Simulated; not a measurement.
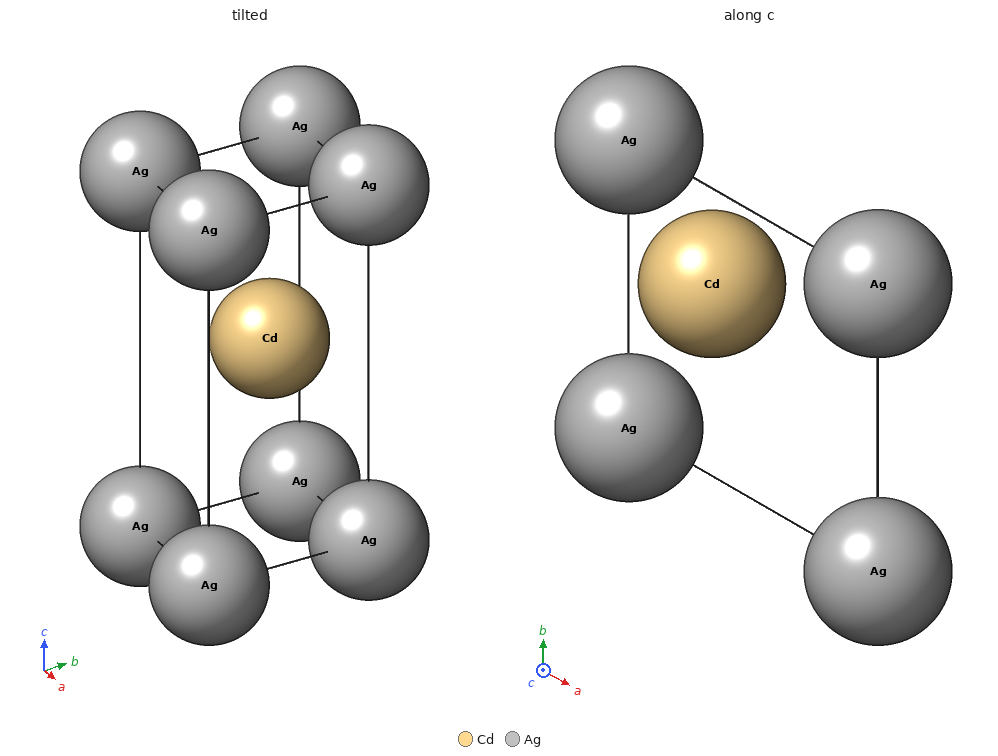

Spheres-only drawing of the structure, looking slightly off an axis and along the c axis. The edges of the unit cell are marked. Cell: a = 3.02 Å, b = 3.03 Å, c = 4.75 Å, α = 90.00°, β = 90.00°, γ = 119.97°.

The structure comes from a structure listed in the Materials Project. Earlier steps of the study may have refined or changed the cell and positions. It was run through an electronic-structure code as a DFT input.

**Caption:**

Formula: CdAg. Within 0.01 Å the space group is P-6m2 (No. 187), primitive hexagonal. Content of the cell: 1 Cd, 1 Ag (Z = 1).

Electronic-structure method: unnamed code, DFT r2SCAN, scalar-relativistic, plane waves, PAW. Parameters: a kinetic-energy cutoff of 500 eV, k-points about 0.15 Å⁻¹ apart, Gaussian smearing of 0.1 eV, no spin polarisation.

**Is the electronic structure metallic or gapped?**

No gap: in this calculation bands cross the Fermi level.

**How charged are the atoms, by the Bader scheme?**

Cd +0.16 e; Ag -0.16 e.

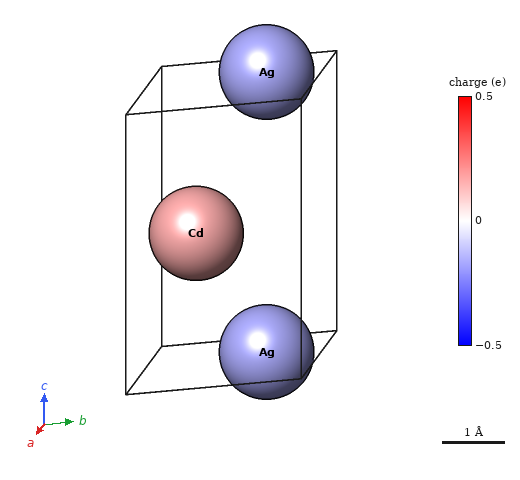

The atoms coloured by those charges. The run's cell of 2 atoms is drawn in a reduced setting, so axes and origin can differ from the first picture.

**Do the forces and the stress vanish for this geometry?**

Yes. All forces vanish to within 0.01 eV/Å. The pressure is 0.0 GPa, close to zero.

Cost: the r2SCAN single point behind this (2 atoms in its input) needed 5 min on one thread of Arm Neoverse V1. Command: `dft run input.yaml --threads 1 --pin off --max-ram 2560MiB --backend cpu --events-out ev --progress --plain --runs-dir out`. The host was shared, so the time is rough. The program was a development build.
